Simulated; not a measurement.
## Geometry relaxation, with input and output: YS

The run: geometry relaxation of YS (Fm-3m, 2 atoms in the cell). Method and program: DFT PBEsol, scalar-relativistic, plane waves, PAW, no spin polarisation.

The structure derives from an entry of the Crystallography Open Database.

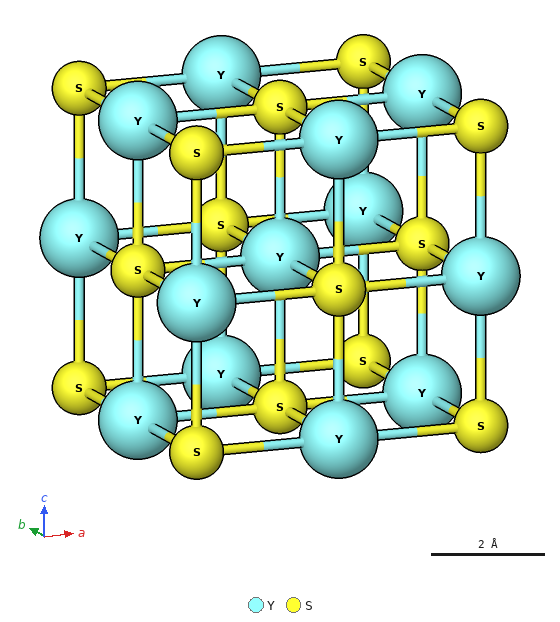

*The starting structure (ball-and-stick view of the cell 4 times as large as that of the calculation, set on its symmetry axes, seen slightly off an axis).*

Near neighbours in the crystal (not all of them lie inside the picture): Y has 6 S at 2.74 Å; S has 6 Y at 2.74 Å.

Summary

| quantity | value |
| --- | --- |
| outcome | converged |
| space group (tolerance 0.01 Å) | Fm-3m (225) |
| electrons treated | 17 |
| free energy | −4684.2601 eV |
| Fermi energy | 12.507 eV |
| gap on the k-point mesh | none (metallic) |
| pressure | −0.04 GPa |
| final volume | 40.70 Å³ |
| largest force (length of the vector) at the end | under 0.001 eV/Å |
| final cell | a = 3.861 Å, b = 3.861 Å, c = 3.861 Å, α = 60.00°, β = 60.00°, γ = 60.00° |
| hardware | 1 thread of AMD EPYC (Zen 2), 32 GiB of memory available, shared host |
| wall time | 12 s |
| peak memory | 0.43 GiB |

Notes

The cell holds an odd number of electrons but the run has no spin polarisation.

The input
```yaml
crystal:
  lattice:
    - [0.0, 2.74365, 2.74365]
    - [2.74365, 0.0, 2.74365]
    - [2.74365, 2.74365, 0.0]
  atoms:
    - { symbol: "Y", position: [0.5, 0.5, 0.5] }
    - { symbol: S, position: [0.0, 0.0, 0.0] }
basis:
  ecutwfc: 420
kpoints:
  mp_grid: { grid: [14, 14, 14] }
hamiltonian:
  xc: pbesol
scf:
  occupations: { method: gaussian, width: 0.1 }
output:
  forces: true
  stress: true
  eigenvalues: true
  write_density: true
  write_potential: true
  elf: true
  volumetric_format: npy
relax:
  adjacent_minimum: "off"
  f_tol: 0.005
  max_steps: 80
  cell: { stress_tol: 0.05 }
```

Launch command:
```bash
dft run input.yaml --threads 1 --pin off --max-ram 2560MiB --backend cpu --events-out ev --progress --plain --runs-dir out
```

Log
```
Engine: dft, x86_64-unknown-linux-gnu
Pseudopotentials: kind: paw
Pseudopotential: Y, paw, valence charge 11, recommended cutoff 420 eV (normal), Y.paw
Pseudopotential: S, paw, valence charge 6, recommended cutoff 420 eV (normal), S.paw
Functional definition: PBEsol
  exchange = pbesol_x
  correlation = pbesol_c
Crystal: 2 atoms, lattice volume = 41.306 Å³
Basis set: ecut = 420 eV, 869 PW (Γ), exchange–correlation on 54×54×54 points (8 copies of the dense FFT grid, shifted against one another)
Bands: 13, of which v1, the nominal top of the filled ones, is band 9 counted from 1 (8 counted from 0)
Symmetry: 48 space group operations
Space group: Fm-3m (ITA 225), of the structure as read, at distance tolerance 3.5e-5 Å
k-points: 104 of 2744
Non-local potential: Y, projectors of the file, l = 0: 3, l = 1: 2, l = 2: 2, l = 3: 1
Non-local potential: S, projectors of the file, l = 0: 2, l = 1: 2, l = 2: 2
PAW form: soft (Blöchl's): semilocal exchange-correlation on the pseudo side does not see the compensation charge
PAW frozen core: Y, regenerated for the run's functional, and the local potential with it (the file was generated under x = pbe(κ = 0.804, μ = 0.2195149727645171), c = pbe(β = 0.06672455060314922))
PAW frozen core: S, regenerated for the run's functional, and the local potential with it (the file was generated under x = pbe(κ = 0.804, μ = 0.2195149727645171), c = pbe(β = 0.06672455060314922))
PAW one-centre angular grid: Y, 590 points (default); XC on 64 Gauss nodes
PAW one-centre angular grid: S, 110 points (default); XC on 64 Gauss nodes
Initial density: superposition of atomic densities (neutral atoms: chi_scale 0, normalization atom), corrected by the library's trained network
Initial wavefunctions: pseudopotential atomic-orbital guess
Functional: x = pbesol(κ = 0.804, μ = 0.12345679012345678), c = pbesol(β = 0.046)
SCF iter   1: F=—  HF=-4684.261908 eV  |F-HF|=—  |Δ(HF+E_count)|=         —  Δρ=3.56e-3  dr2=7.46e-3  ethr=1.77e-3  ⟨swp⟩=5.5  Hψ=7533  notcnv=0
preconditioner: auto → Kerker (q_TF=auto, 2.353 Å⁻¹)  [metal: Δε(μ)=0.014 eV  Ē_g=9.287 eV  σ=0.100 eV  W_gap=0.08  n_scr=14 (ndim 8)  ℏωp=17.3 eV  f_vac=0.000  D(μ)=1.19/eV (n_scr^D=8)]
SCF iter   2: F=—  HF=-4684.258009 eV  |F-HF|=—  |Δ(HF+E_count)|=   3.90e-3  Δρ=2.26e-3  dr2=3.30e-3  ethr=4.39e-5  ⟨swp⟩=1.8  Hψ=2551  notcnv=0
SCF iter   3: F=—  HF=-4684.257378 eV  |F-HF|=—  |Δ(HF+E_count)|=   6.31e-4  Δρ=1.14e-3  dr2=7.86e-4  ethr=1.94e-5  ⟨swp⟩=2.0  Hψ=1800  notcnv=0
SCF iter   4: F=—  HF=-4684.257130 eV  |F-HF|=—  |Δ(HF+E_count)|=   2.48e-4  Δρ=1.19e-4  dr2=3.81e-6  ethr=4.63e-6  ⟨swp⟩=2.0  Hψ=1771  notcnv=0
SCF iter   5: F=—  HF=-4684.257121 eV  |F-HF|=—  |Δ(HF+E_count)|=   9.29e-6  Δρ=8.06e-5  dr2=4.82e-6  ethr=2.24e-8  ⟨swp⟩=2.0  Hψ=1802  notcnv=0
SCF iter   6: F=—  HF=-4684.257120 eV  |F-HF|=—  |Δ(HF+E_count)|=   5.87e-7  Δρ=4.89e-5  dr2=1.78e-6  ethr=2.24e-8  ⟨swp⟩=1.0  Hψ=1321  notcnv=0
SCF iter   7: F=-4684.257120 eV  HF=-4684.257120 eV  |F-HF|=7.15e-8  |Δ(HF+E_count)|=   5.01e-7  Δρ=1.13e-5  dr2=9.19e-8  ethr=5.88e-10  ⟨swp⟩=7.1  Hψ=8011  notcnv=0
SCF 1 converged in 7 iterations: F = -4684.257120 eV  dr2 = 9.19e-8
  greatest PAW one-centre occupation: 0.992 electrons in one spin orbital (limit 2), on the Y atom at site 0 (counted from 0), in its partial waves of l = 0
relax step   1: F+E_penalty+E_count = -4684.25711983 eV  Δ(F+E_penalty+E_count) = +0.000e0 eV  max|allowed force component| = 2.161e-29 eV/Å  Δτ_max = 0.0000 Å  P = -1.518 GPa  Ω = 41.306 Å³  (7 SCF iters, dr2 threshold 1.00e-7 eV, accepted)
Crystal: 2 atoms, lattice volume = 40.044 Å³
Basis set: ecut = 420 eV, 749 PW (Γ), exchange–correlation on 54×54×54 points (8 copies of the dense FFT grid, shifted against one another)
Initial density: handed on by an earlier stage of this run
Initial wavefunctions: those handed on with the density
iter 1 solved again at ethr=1.27e-6 eV; its pass at ethr=3.10e-3 eV (dr2=2.15e-4 eV) is discarded
SCF iter   1: F=—  HF=-4684.256888 eV  |F-HF|=—  |Δ(HF+E_count)|=         —  Δρ=6.51e-4  dr2=2.45e-4  ethr=1.27e-6  ⟨swp⟩=2.1  Hψ=9375  notcnv=0
preconditioner: auto → Kerker (q_TF=auto, 2.365 Å⁻¹)  [metal: Δε(μ)=0.017 eV  Ē_g=9.490 eV  σ=0.100 eV  W_gap=0.10  n_scr=14 (ndim 8)  ℏωp=17.6 eV  f_vac=0.000  D(μ)=1.15/eV (n_scr^D=8)]
SCF iter   2: F=—  HF=-4684.256841 eV  |F-HF|=—  |Δ(HF+E_count)|=   4.70e-5  Δρ=4.32e-4  dr2=1.08e-4  ethr=1.27e-6  ⟨swp⟩=1.0  Hψ=1352  notcnv=0
SCF iter   3: F=—  HF=-4684.256799 eV  |F-HF|=—  |Δ(HF+E_count)|=   4.18e-5  Δρ=7.05e-5  dr2=2.52e-6  ethr=6.34e-7  ⟨swp⟩=2.8  Hψ=2182  notcnv=0
SCF iter   4: F=-4684.256799 eV  HF=-4684.256799 eV  |F-HF|=4.26e-8  |Δ(HF+E_count)|=   6.94e-8  Δρ=1.29e-5  dr2=8.48e-8  ethr=1.18e-9  ⟨swp⟩=6.4  Hψ=8535  notcnv=0
SCF 2 converged in 4 iterations: F = -4684.256799 eV  dr2 = 8.48e-8
relax step   2: F+E_penalty+E_count = -4684.25679880 eV  Δ(F+E_penalty+E_count) = +3.210e-4 eV  max|allowed force component| = 1.099e-29 eV/Å  Δτ_max = 0.0000 Å  P = +1.699 GPa  Ω = 40.044 Å³  energy of the carried Pulay correction = +4.078e-5 eV  (4 SCF iters, dr2 threshold 2.00e-7 eV, rejected (line search))
Crystal: 2 atoms, lattice volume = 40.701 Å³
Basis set: ecut = 420 eV, 821 PW (Γ), exchange–correlation on 54×54×54 points (8 copies of the dense FFT grid, shifted against one another)
iter 1 solved again at ethr=3.81e-7 eV; its pass at ethr=3.10e-3 eV (dr2=6.48e-5 eV) is discarded
SCF iter   1: F=—  HF=-4684.260157 eV  |F-HF|=—  |Δ(HF+E_count)|=         —  Δρ=3.47e-4  dr2=7.06e-5  ethr=3.81e-7  ⟨swp⟩=2.0  Hψ=9030  notcnv=0
preconditioner: auto → Kerker (q_TF=auto, 2.359 Å⁻¹)  [metal: Δε(μ)=0.018 eV  Ē_g=9.418 eV  σ=0.100 eV  W_gap=0.10  n_scr=14 (ndim 8)  ℏωp=17.5 eV  f_vac=0.000  D(μ)=1.17/eV (n_scr^D=8)]
SCF iter   2: F=—  HF=-4684.260132 eV  |F-HF|=—  |Δ(HF+E_count)|=   2.47e-5  Δρ=2.30e-4  dr2=3.11e-5  ethr=3.81e-7  ⟨swp⟩=1.0  Hψ=1352  notcnv=0
SCF iter   3: F=—  HF=-4684.260122 eV  |F-HF|=—  |Δ(HF+E_count)|=   9.43e-6  Δρ=3.78e-5  dr2=7.38e-7  ethr=1.83e-7  ⟨swp⟩=2.8  Hψ=2185  notcnv=0
SCF iter   4: F=—  HF=-4684.260123 eV  |F-HF|=—  |Δ(HF+E_count)|=   9.18e-7  Δρ=7.03e-6  dr2=2.67e-8  ethr=4.34e-9  ⟨swp⟩=2.6  Hψ=2250  notcnv=0
SCF iter   5: F=—  HF=-4684.260123 eV  |F-HF|=—  |Δ(HF+E_count)|=   3.71e-9  Δρ=1.91e-6  dr2=1.03e-9  ethr=1.57e-10  ⟨swp⟩=2.5  Hψ=2145  notcnv=0
SCF iter   6: F=—  HF=-4684.260123 eV  |F-HF|=—  |Δ(HF+E_count)|=  4.53e-10  Δρ=4.73e-7  dr2=7.30e-11  ethr=6.03e-12  ⟨swp⟩=2.3  Hψ=2113  notcnv=0
SCF iter   7: F=-4684.260123 eV  HF=-4684.260123 eV  |F-HF|=3.64e-12  |Δ(HF+E_count)|=  1.82e-11  Δρ=6.23e-8  dr2=8.71e-13  ethr=1.00e-12  ⟨swp⟩=5.1  Hψ=5062  notcnv=0
SCF 3 converged in 7 iterations: F = -4684.260123 eV  dr2 = 8.71e-13
relax step   3: F+E_penalty+E_count = -4684.26012328 eV  Δ(F+E_penalty+E_count) = -3.003e-3 eV  max|allowed force component| = 5.391e-29 eV/Å  Δτ_max = 0.0000 Å  P = -0.042 GPa  Ω = 40.701 Å³  energy of the carried Pulay correction = +1.940e-5 eV  (7 SCF iters, accepted)
Initial wavefunctions: pseudopotential atomic-orbital guess (no wavefunctions were taken with the density)
iter 1 solved again at ethr=2.47e-6 eV; its pass at ethr=3.10e-3 eV (dr2=4.20e-4 eV) is discarded
SCF iter   1: F=—  HF=-4684.260114 eV  |F-HF|=—  |Δ(HF+E_count)|=         —  Δρ=7.06e-6  dr2=1.50e-8  ethr=2.47e-6  ⟨swp⟩=2.2  Hψ=10645  notcnv=0
eigensolver tolerance schedule: the retry pair's looser diagonalisation over-reported the residual by 28090.67 of it (diagonalisation noise at an unbounded share of the residual, at the tolerance the schedule requests for it); recorded, not acted on — ethr = c·dr2/N_el stays at c = 1.0e-1
preconditioner: auto → Kerker (q_TF=auto, 2.359 Å⁻¹)  [metal: Δε(μ)=0.018 eV  Ē_g=9.415 eV  σ=0.100 eV  W_gap=0.10  n_scr=14 (ndim 8)  ℏωp=17.5 eV  f_vac=0.000  D(μ)=1.17/eV (n_scr^D=8)]
SCF iter   2: F=—  HF=-4684.260104 eV  |F-HF|=—  |Δ(HF+E_count)|=   1.04e-5  Δρ=3.82e-6  dr2=4.83e-9  ethr=8.80e-11  ⟨swp⟩=3.1  Hψ=2871  notcnv=0
SCF iter   3: F=—  HF=-4684.260104 eV  |F-HF|=—  |Δ(HF+E_count)|=  5.97e-10  Δρ=2.63e-6  dr2=1.84e-9  ethr=2.84e-11  ⟨swp⟩=1.0  Hψ=1352  notcnv=0
SCF iter   4: F=-4684.260104 eV  HF=-4684.260104 eV  |F-HF|=5.46e-12  |Δ(HF+E_count)|=  8.37e-11  Δρ=2.68e-7  dr2=5.35e-12  ethr=1.00e-12  ⟨swp⟩=4.4  Hψ=6271  notcnv=0
SCF 4 converged in 4 iterations: F = -4684.260104 eV  dr2 = 5.35e-12
relax step   4: F+E_penalty+E_count = -4684.26010366 eV  Δ(F+E_penalty+E_count) = +1.962e-5 eV  max|allowed force component| = 5.193e-29 eV/Å  Δτ_max = 0.0000 Å  P = -0.042 GPa  Ω = 40.701 Å³  stress off target by 4.15e-2 GPa  SCF on the basis re-selected at this cell (its energy is not comparable with the rows above)  (4 SCF iters)
```

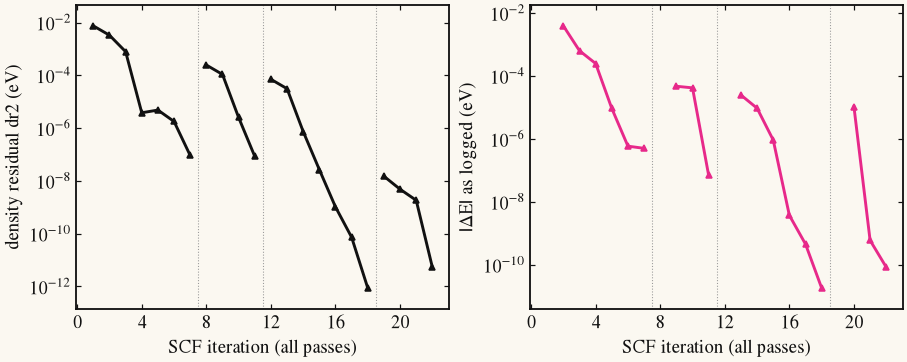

*Convergence of the self-consistent field: density residual dr2 and size of the energy change against the SCF iteration. The dotted lines part the SCF passes of the relaxation: geometry steps, rejected trials and re-solves on a re-selected basis.*

The passes take 7, 4, 7 and 4 iterations.

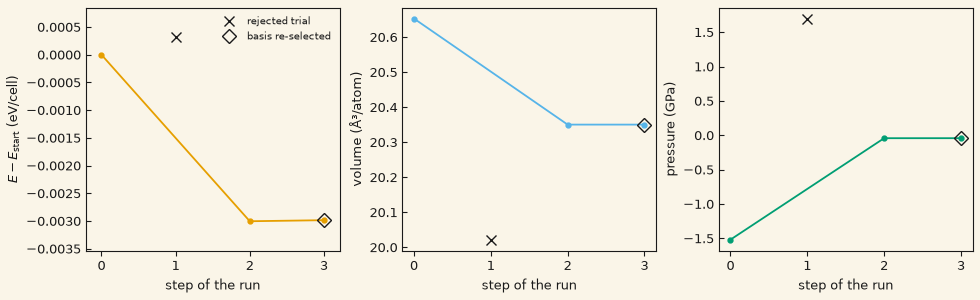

*Progress of the relaxation, step by step (the first geometry is step 0 here and step 1 in the log).*

After 2 geometry steps the energy has fallen by 3.0 meV per cell of the calculation. All forces vanish by symmetry, so only the cell relaxes. Pressure: −1.52 GPa at the start and −0.04 GPa at the end. The line search rejected the trial step at point 1 (counted from 0) and went back. The atoms keep their places relative to the cell (all moves are under 0.005 Å). Cell: a = b = c 5.487 → 5.460 Å (−0.5 %). Volume −1.5 %. Among the contacts that change: Y1–S2 2.744 → 2.730 Å. The space group stays Fm-3m (No. 225). A last SCF at the same geometry on a re-selected plane-wave basis shifts the energy by +0.0 meV per cell of the calculation. (Atoms are counted from 1 in the order of the input.)

```
basis re-selected at this cell: Δ(F+E_penalty+E_count) = +1.962e-5 eV, ΔP = +0.000 GPa vs the last step (what re-selecting the basis moved, of the pressure what is left beyond the Pulay correction that the steps carried, after the strain that the cell walked since its last selection, with what the two solves' SCF thresholds leave and, on support functions, any second-order correction that the steps lacked; it is no measure of the basis error at this ecutwfc). This SCF's stress stands 4.15e-2 GPa from its target on what of the cell is left free (relax.cell.stress_tol is 5.00e-2 GPa) and its largest allowed force component is 5.19e-29 eV/Å (relax.f_tol is 5.00e-3 eV/Å): within both
SCF converged after 4 iterations
Free energy (F): -4684.260104 eV
Harris-Foulkes:  -4684.260104 eV  (|F-HF|=5.46e-12)
Internal energy: -4684.254254 eV  (E = F + TS)
E sigma→0 (E₀):  -4684.257179 eV
Entropy (-TS):   -0.005849 eV (-2.925 meV/atom)
Fermi energy:    12.507464 eV
--- Per-component energies (eV) ---
  E_band       = -74.101686
  E_kinetic    = 417.132758
  E_local      = -606.008506  (includes V_loc(G=0)·N_el)
  E_nonlocal   = 79.625763
  E_hartree    = 192.275693
  E_xc         = -270.948763
  E_vxc        = -289.745149  (∫ρ·V_xc dr)
  E_paw        = -3357.741789  (= ΣΔE_a)
  E_vpaw       = -59.657932  (= ΣTr[D̂ρ^β])
  E_aug_tail   = 0.000004  (compensation charges beyond the density's cutoff)
  E_ewald      = -1138.800136
  E_core_change = 0.210722  (= ΣΔE_core)
  E_smearing   = -0.005849  (= −TS)
  E_closure    = 0.000000  (closes the sum)
  Σ components = -4684.260104   (vs F -4684.260104, Δ=0.00e0)
--- Forces (eV/Å), atoms counted from 1 ---
  atom   1  Y      0.00000000    -0.00000000     0.00000000
  atom   2  S     -0.00000000     0.00000000    -0.00000000
  max |Σ_I F_I| component: 9.81e-29 eV/Å
--- Stress (GPa, compression-positive) ---
       -0.041512       0.000000      -0.000000
        0.000000      -0.041512      -0.000000
       -0.000000       0.000000      -0.041512
  P = ⅓ Tr σ = -0.0415 GPa (-0.415 kbar)
--- Band table (eV; the first three rows and the last of 104) ---
  k-point 0: bands = ["-30.6646", "-10.6320", "-10.6320", "-10.6320", "-2.6124", "9.1343", "9.1343", "9.1343", "12.3053", "12.3053", "12.3053", "13.1627", "13.1627"]
  k-point 1: bands = ["-30.6630", "-10.6577", "-10.6337", "-10.6337", "-2.5506", "8.8211", "8.9710", "8.9710", "12.3784", "12.4151", "12.4151", "13.4133", "13.4133"]
  k-point 2: bands = ["-30.6585", "-10.7286", "-10.6386", "-10.6386", "-2.3756", "8.1064", "8.5903", "8.5903", "12.5086", "12.7084", "12.7084", "14.0849", "14.0849"]
  k-point 103: bands = ["-30.6219", "-10.8957", "-10.8493", "-10.8004", "-1.6928", "7.0882", "7.1987", "7.4214", "12.7176", "14.0269", "15.3145", "16.0647", "16.4560"]
--- Relaxed structure (3 steps of the walk, 2 accepted, 1 SCFs on fresh bases) ---
  F+E_penalty+E_count = -4684.26010366 eV   max|allowed force component| = 5.193e-29 eV/Å   (the final SCF, on the basis selected at the relaxed cell)
  cell:  # Å, volume = 40.7009 Å³
    - [3.057223219737354e-34, 2.73017930501361, 2.73017930501361]
    - [2.73017930501361, 3.057223219737354e-34, 2.73017930501361]
    - [2.73017930501361, 2.73017930501361, -1.528611609868677e-34]
  atoms:
    - { symbol: Y, position: [0.49999999999999994, 0.49999999999999994, 0.49999999999999994] }
    - { symbol: S, position: [2.2278478332392417e-47, -2.094841992448839e-47, -2.69336827600565e-47] }
```

Trajectory as extended XYZ (Å, eV, eV/Å), 4 frames, from step=1 to step=4
```
2
Lattice="0.0000 2.7437 2.7437 2.7437 0.0000 2.7437 2.7437 2.7437 0.0000" Properties=species:S:1:pos:R:3:forces:R:3 step=1 energy=-4684.25712 pressure_GPa=-1.52
Y     2.7437    2.7437    2.7437    0.0000   0.0000   0.0000
S     0.0000    0.0000    0.0000    0.0000   0.0000   0.0000
2
Lattice="0.0000 2.7154 2.7154 2.7154 0.0000 2.7154 2.7154 2.7154 0.0000" Properties=species:S:1:pos:R:3:forces:R:3 step=2 energy=-4684.25680 pressure_GPa=1.70 accepted=F
Y     2.7154    2.7154    2.7154    0.0000   0.0000   0.0000
S     0.0000    0.0000    0.0000    0.0000   0.0000   0.0000
2
Lattice="0.0000 2.7302 2.7302 2.7302 0.0000 2.7302 2.7302 2.7302 0.0000" Properties=species:S:1:pos:R:3:forces:R:3 step=3 energy=-4684.26012 pressure_GPa=-0.04
Y     2.7302    2.7302    2.7302    0.0000   0.0000   0.0000
S     0.0000    0.0000    0.0000    0.0000   0.0000   0.0000
2
Lattice="0.0000 2.7302 2.7302 2.7302 0.0000 2.7302 2.7302 2.7302 0.0000" Properties=species:S:1:pos:R:3:forces:R:3 step=4 energy=-4684.26010 pressure_GPa=-0.04
Y     2.7302    2.7302    2.7302    0.0000   0.0000   0.0000
S     0.0000    0.0000    0.0000    0.0000   0.0000   0.0000
```

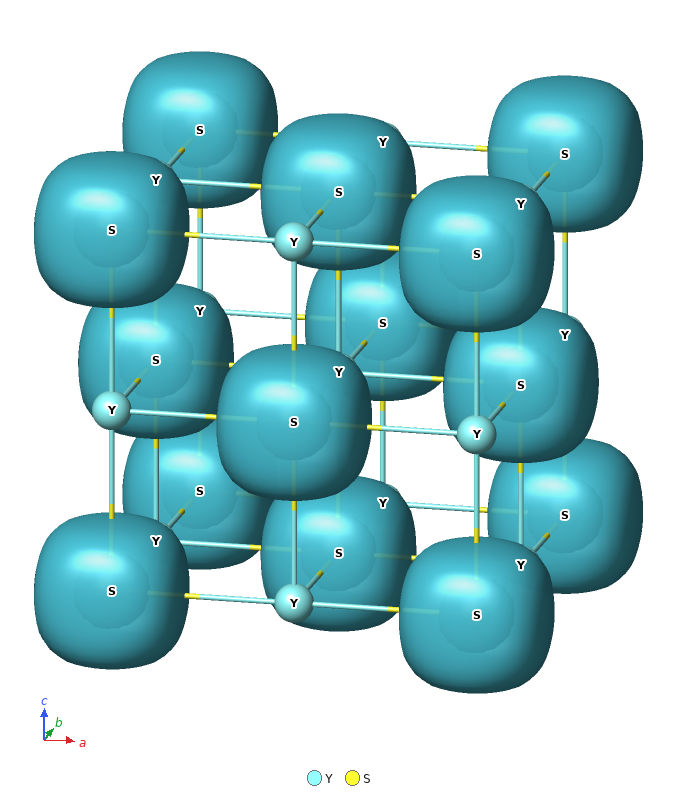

*Isosurface of the electron localisation function at 0.7 (cyan), seen slightly off an axis. Only the valence region is drawn (cores and ρ < 0.01 e/Å³ removed). Sticks mark near contacts. The outline is the cell set on symmetry axes.*

Along the contacts the grid gives the following. Y–S (2.73 Å): the ELF is about 0.20 at the midpoint (a polar contact without a shared pair, in a metal). The plotted fields are those of the smooth pseudo-waves, so they aren't physical inside the PAW spheres.

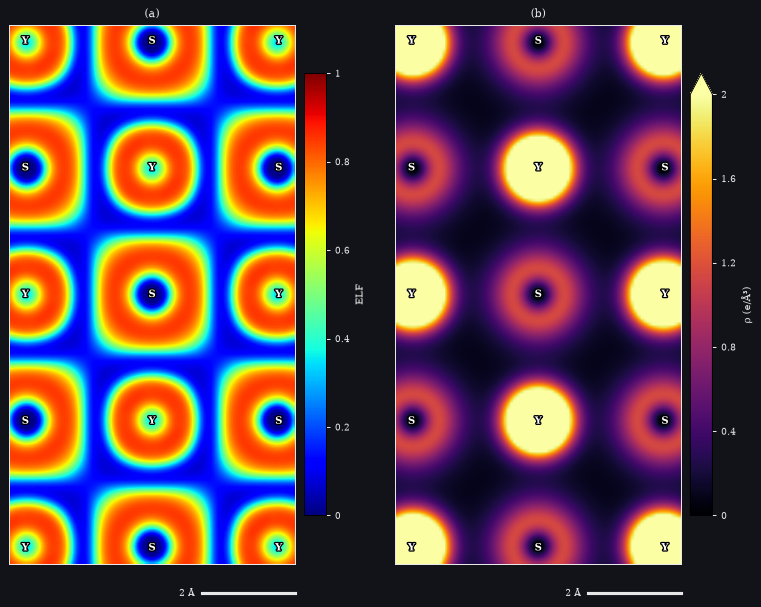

*(a) ELF; (b) valence electron density on the (001) plane of the conventional cell.*

Y–S (2.73 Å): ρ at the midpoint is about 0.27 e/Å³; the ELF is about 0.20 at the midpoint (no shared pair; the contact is polar). Away from the nuclei the density in this plane falls to 0.1 e/Å³ at its lowest. The strong features right at Y lie inside the PAW spheres (semicore, d or f shells) and say nothing about bonding.
